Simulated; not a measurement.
**Mending a single-point calculation on Sn**

System: Sn (slab, 17 atoms in the cell).
Method of the first run: DFT PBEsol, scalar-relativistic, plane waves, PAW, no spin polarisation.

The structure derives from an entry of the Crystallography Open Database. The run did not end well. Text and figures count atoms from 1; the logs count them from 0 in places.

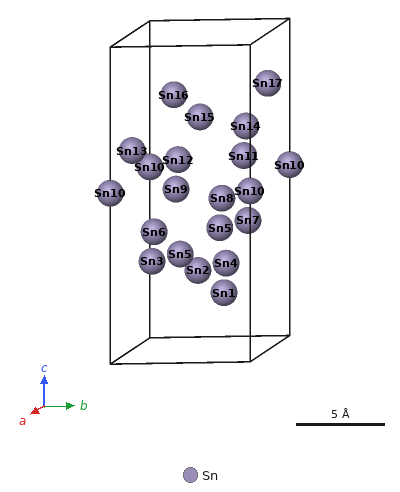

Figure 1. The input geometry (spheres-only view of the cell of the calculation, with the vacuum cut short, seen slightly off an axis; atoms are numbered from 1 in the order of the input). An atom can appear more than once, as a periodic image.

### Input file, the first run
```yaml
crystal:
  lattice:
    - [6.5415585737, 0.0, 0.0]
    - [-3.2707792869, 7.3136848248, 0.0]
    - [0.0, 0.0, 26.7018957197]
  atoms:
    - { symbol: Sn, position: [0.6, 0.7, 0.2808789338] }
    - { symbol: Sn, position: [0.2, 0.4, 0.3082690671] }
    - { symbol: Sn, position: [0.3, 0.1, 0.3356592003] }
    - { symbol: Sn, position: [0.9, 0.8, 0.3630493336] }
    - { symbol: Sn, position: [0.0, 0.5, 0.3904394669] }
    - { symbol: Sn, position: [0.6, 0.2, 0.4178296002] }
    - { symbol: Sn, position: [0.7, 0.9, 0.4452197334] }
    - { symbol: Sn, position: [0.3, 0.6, 0.4726098667] }
    - { symbol: Sn, position: [0.4, 0.3, 0.5] }
    - { symbol: Sn, position: [0.0, 0.0, 0.5273901333] }
    - { symbol: Sn, position: [0.1, 0.7, 0.5547802666] }
    - { symbol: Sn, position: [0.7, 0.4, 0.5821703998] }
    - { symbol: Sn, position: [0.8, 0.1, 0.6095605331] }
    - { symbol: Sn, position: [0.4, 0.8, 0.6369506664] }
    - { symbol: Sn, position: [0.5, 0.5, 0.6643407997] }
    - { symbol: Sn, position: [0.1, 0.2, 0.6917309329] }
    - { symbol: Sn, position: [0.2, 0.9, 0.7191210662] }
basis:
  ecutwfc: 420
kpoints:
  mp_grid: { grid: [6, 5, 1] }
hamiltonian:
  xc: pbesol
scf:
  occupations: { method: gaussian, width: 0.1 }
  max_iter: 5
output:
  forces: true
  stress: true
  eigenvalues: true
efield:
  axis: 3
  dipole_correction: true
  ramp_width: 0.04
```

Command:
```bash
dft run input.yaml --threads 4 --pin off --max-ram 10240MiB --backend cpu --events-out ev --progress --plain --runs-dir out
```

Hardware: 4 threads of AMD EPYC (Zen 5), 32 GiB of memory available, shared host.

### Output, shortened to warnings, some set-up lines, iterations and results (the first run)
```
Error: did not converge after 5 iterations: dr2 = 1.89e-4 (threshold 1.00e-7), under the density mixer `msr1`, which `scf.mixing.algorithm: auto` chose by the deck's other keys (type `scf.mixing.algorithm: msr1` to keep it); raise `scf.max_iter`, which need not help a stalled SCF, or adjust the mixing (`scf.mixing`) or, under a smearing, its width (`scf.occupations.width`, in either direction: …
Basis set: ecut = 420 eV, 24967 PW (Γ), exchange–correlation on 90×108×360 points (8 copies of the dense FFT grid, shifted against one another)
Symmetry: 1 space group operations
k-points: 16 of 30 (time reversal used)
Initial density: superposition of atomic densities (neutral atoms: chi_scale 0, normalization atom), corrected by the library's trained network
[...]
SCF iter   1: F=—  HF=-101139.932714 eV  |F-HF|=—  |Δ(HF+E_count)|=         —  Δρ=2.62e-3  dr2=1.61e-1  ethr=1.77e-3  p=0.000 e·Å  D=4.03e-13 V/Å  ΔV_dip=-0.00 eV  …
SCF iter   2: F=—  HF=-101139.912892 eV  |F-HF|=—  |Δ(HF+E_count)|=   1.98e-2  Δρ=1.34e-3  dr2=4.04e-2  ethr=6.77e-5  p=0.000 e·Å  D=5.40e-5 V/Å  ΔV_dip=-0.00 eV  …
SCF iter   3: F=—  HF=-101139.906363 eV  |F-HF|=—  |Δ(HF+E_count)|=   6.53e-3  Δρ=5.81e-4  dr2=1.07e-2  ethr=1.70e-5  p=0.000 e·Å  D=6.93e-5 V/Å  ΔV_dip=-0.00 eV  …
SCF iter   4: F=—  HF=-101139.904545 eV  |F-HF|=—  |Δ(HF+E_count)|=   1.82e-3  Δρ=2.45e-4  dr2=2.02e-3  ethr=4.49e-6  p=0.000 e·Å  D=6.71e-5 V/Å  ΔV_dip=-0.00 eV  …
SCF iter   5: F=—  HF=-101139.904269 eV  |F-HF|=—  |Δ(HF+E_count)|=   2.76e-4  Δρ=7.50e-5  dr2=1.89e-4  ethr=8.51e-7  p=0.001 e·Å  D=7.09e-5 V/Å  ΔV_dip=-0.00 eV  …
Error: did not converge after 5 iterations: dr2 = 1.89e-4 (threshold 1.00e-7), under the density mixer `msr1`, which `scf.mixing.algorithm: auto` chose by the deck's other keys (type `scf.mixing.algorithm: msr1` to keep it); raise `scf.max_iter`, which need not help a stalled SCF, or adjust the …
```

What went wrong, and how is the input to be mended?

Answer. The run did not converge: “did not converge after 5 iterations: dr2 = 1.89e-4 (threshold 1.00e-7), under the density mixer `msr1`, which `scf.mixing.algorithm: auto` chose by the deck's other keys (type `scf.mixing.algorithm: msr1` to keep it) …” Its last values aren't those of a finished run. Likely cause: The residual was still falling when the limit of 5 iterations cut the run off.

A run of the same system that converges differs from this input as follows (lines with − go, lines with + come):
```diff
-  max_iter: 5
```

### Output, shortened to warnings, some set-up lines, iterations and results (the second run)
```
Basis set: ecut = 420 eV, 24967 PW (Γ), exchange–correlation on 90×108×360 points (8 copies of the dense FFT grid, shifted against one another)
Symmetry: 1 space group operations
k-points: 16 of 30 (time reversal used)
Initial density: superposition of atomic densities (neutral atoms: chi_scale 0, normalization atom), corrected by the library's trained network
[...]
SCF iter   1: F=—  HF=-101139.932714 eV  |F-HF|=—  |Δ(HF+E_count)|=         —  Δρ=2.62e-3  dr2=1.61e-1  ethr=1.77e-3  p=0.000 e·Å  D=4.03e-13 V/Å  ΔV_dip=-0.00 eV  …
SCF iter   2: F=—  HF=-101139.912892 eV  |F-HF|=—  |Δ(HF+E_count)|=   1.98e-2  Δρ=1.34e-3  dr2=4.04e-2  ethr=6.77e-5  p=0.000 e·Å  D=5.40e-5 V/Å  ΔV_dip=-0.00 eV  …
SCF iter   3: F=—  HF=-101139.906537 eV  |F-HF|=—  |Δ(HF+E_count)|=   6.35e-3  Δρ=5.80e-4  dr2=1.06e-2  ethr=1.70e-5  p=0.000 e·Å  D=6.93e-5 V/Å  ΔV_dip=-0.00 eV  …
SCF iter   4: F=—  HF=-101139.904716 eV  |F-HF|=—  |Δ(HF+E_count)|=   1.82e-3  Δρ=2.43e-4  dr2=2.04e-3  ethr=4.43e-6  p=0.000 e·Å  D=6.69e-5 V/Å  ΔV_dip=-0.00 eV  …
SCF iter   5: F=—  HF=-101139.904444 eV  |F-HF|=—  |Δ(HF+E_count)|=   2.72e-4  Δρ=7.37e-5  dr2=1.87e-4  ethr=8.56e-7  p=0.000 e·Å  D=7.08e-5 V/Å  ΔV_dip=-0.00 eV  …
SCF iter   6: F=—  HF=-101139.904426 eV  |F-HF|=—  |Δ(HF+E_count)|=   1.80e-5  Δρ=2.18e-5  dr2=1.74e-5  ethr=7.87e-8  p=0.001 e·Å  D=7.19e-5 V/Å  ΔV_dip=-0.00 eV  …
SCF iter   7: F=—  HF=-101139.904248 eV  |F-HF|=—  |Δ(HF+E_count)|=   1.78e-4  Δρ=7.13e-6  dr2=1.62e-6  ethr=7.31e-9  p=0.001 e·Å  D=7.29e-5 V/Å  ΔV_dip=-0.00 eV  …
SCF iter   8: F=—  HF=-101139.904248 eV  |F-HF|=—  |Δ(HF+E_count)|=   2.63e-9  Δρ=2.73e-6  dr2=2.49e-7  ethr=6.82e-10  p=0.001 e·Å  D=7.34e-5 V/Å  ΔV_dip=-0.00 eV  …
SCF iter   9: F=-101139.904248 eV  HF=-101139.904248 eV  |F-HF|=8.29e-10  |Δ(HF+E_count)|=   4.15e-8  Δρ=8.85e-7  dr2=3.14e-8  ethr=4.20e-11  p=0.001 e·Å  D=7.37e-5 V/Å  …
SCF 1 converged in 9 iterations: F = -101139.904248 eV  dr2 = 3.14e-8
SCF converged after 9 iterations
Free energy (F): -101139.904248 eV
Harris-Foulkes:  -101139.904248 eV  (|F-HF|=8.29e-10)
Internal energy: -101139.837194 eV  (E = F + TS)
E sigma→0 (E₀):  -101139.870721 eV
Entropy (-TS):   -0.067054 eV (-3.944 meV/atom)
Fermi energy:    0.934699 eV
Dipole field:    D = 0.000079 V/Å  (p = 0.000558 e·Å, saw-weighted, corrected)
Work function:   Φ+ = 4.4930 eV   Φ− = 4.4951 eV
Levels:          The Fermi level and band energies are counted from a zero that moves with the ramp; work functions are not
--- Per-component energies (eV) ---
  E_band       = -3661.726211
  E_kinetic    = 3176.594032
  E_local      = -155976.444808  (includes V_loc(G=0)·N_el)
  E_nonlocal   = -517.477663
  E_hartree    = 78664.079361
  E_xc         = -6434.917291
  E_vxc        = -1631.857277  (∫ρ·V_xc dr)
  E_paw        = -69112.638073  (= ΣΔE_a)
  E_vpaw       = -6040.688371  (= ΣTr[D̂ρ^β])
  E_aug_tail   = -0.000007  (compensation charges beyond the density's cutoff)
  E_efield     = 0.000000  (sawtooth field / dipole correction)
  E_vefield    = 0.000000  (∫n·V_field dr)
  E_ewald      = 49056.124980
  E_core_change = 4.842276  (= ΣΔE_core)
  E_smearing   = -0.067054  (= −TS)
  E_closure    = 0.000000  (closes the sum)
  Σ components = -101139.904248   (vs F -101139.904248, Δ=0.00e0)
--- Forces (eV/Å), atoms counted from 1 ---
  atom   1  Sn    -0.20111022     0.27456682    -0.29450618
  atom   2  Sn     0.19646485     0.04381005     0.31576802
  atom   3  Sn     0.19491176    -0.17984658    -0.17273944
  atom   4  Sn    -0.11336430    -0.14627155     0.07817015
  atom   5  Sn    -0.05332745    -0.08671761    -0.06385377
  atom   6  Sn    -0.07564845     0.06917300    -0.02291906
  atom   7  Sn    -0.00992869     0.02001012     0.02563674
  atom   8  Sn     0.12234111    -0.04749932     0.01857141
  atom   9  Sn    -0.11368620    -0.00073408    -0.00311471
  atom  10  Sn     0.11570341     0.05104812    -0.01207873
  atom  11  Sn    -0.00689774    -0.02214872    -0.02981807
  atom  12  Sn    -0.07815298    -0.06815393     0.02707423
  atom  13  Sn    -0.04673523     0.08384065     0.05809707
  atom  14  Sn    -0.11400402     0.14821835    -0.07559420
  atom  15  Sn     0.19599843     0.17613021     0.16930579
  atom  16  Sn     0.19061083    -0.03839212    -0.30796229
  atom  17  Sn    -0.20320011    -0.27703404     0.28996039
  max |Σ_I F_I| component: 2.50e-5 eV/Å
--- Stress (GPa, compression-positive) ---
       -0.249572      -0.002545      -0.003310
       -0.002545      -0.245228      -0.100484
       -0.003310      -0.100484       0.191530
  P = ⅓ Tr σ = -0.1011 GPa (-1.011 kbar)
```

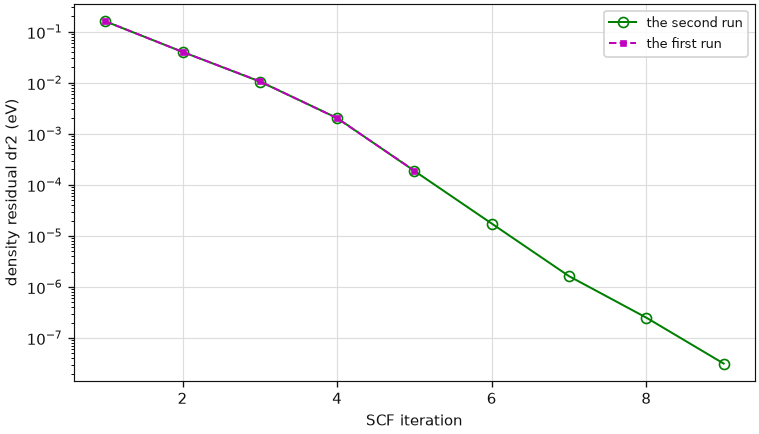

Figure 2. Convergence of the two runs: density residual dr2 against the SCF iteration. The second run takes 9 iterations in all, and the first run stops after 5.

### The two runs side by side

| quantity | the first run | the second run |
| --- | --- | --- |
| outcome | not converged | converged |
| free energy per atom (eV) | – | −5949.4061 |
| gap on the mesh (eV) | – | 0.00 |
| work function (eV) | – | 4.49 |
| largest force (eV/Å) | – | 0.450 |
| SCF iterations | – | 9 |
| irreducible k-points | – | 16 |
| plane waves at Γ | – | 24967 |
| wall time (shared host) | 24 s | 25 s |
